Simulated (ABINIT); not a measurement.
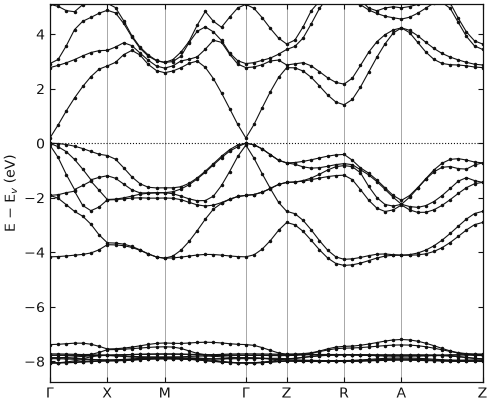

Band structure. Energies are counted from the top of the valence band. The path runs straight from each named point to the next.

Structure: Cd2TeSe, space group P-4m2 (No. 115), 4 atoms in the cell; a = 4.500 Å, c = 6.326 Å (tetragonal axes).

Computed with ABINIT: LDA, JTH PAW LDA v2.0, no spin polarisation, no spin-orbit coupling, 6×6×4 k mesh, 599 eV cutoff, Fermi-Dirac smearing of 0.05 eV.

Read off the fundamental gap and say whether it is direct.

Answer. A semiconductor. The gap along this path is 0.19 eV and direct: both edges lie at Γ.

What are the direct gaps at R, Γ and Z?

Answer. The direct gaps are 1.82 eV at R, 0.19 eV at Γ and 3.49 eV at Z.

How much do the top valence band and the lowest conduction band disperse along the path?

Answer. The top valence band spans 2.1 eV and the lowest conduction band 4.0 eV.

Spin-orbit coupling is left out, which matters for Te and Se and can close so small a gap. LDA, GGA and most meta-GGA functionals understate gaps. The cell comes from a database of computed structures, and whether it is the stable form of this composition wasn't checked.

The LDA band structure behind this (4 atoms in its input) took 8.8 min of wall time on one thread of Arm Neoverse V1. Command: `abinit run.abi > log 2>&1`. The host was shared, so the time is rough.
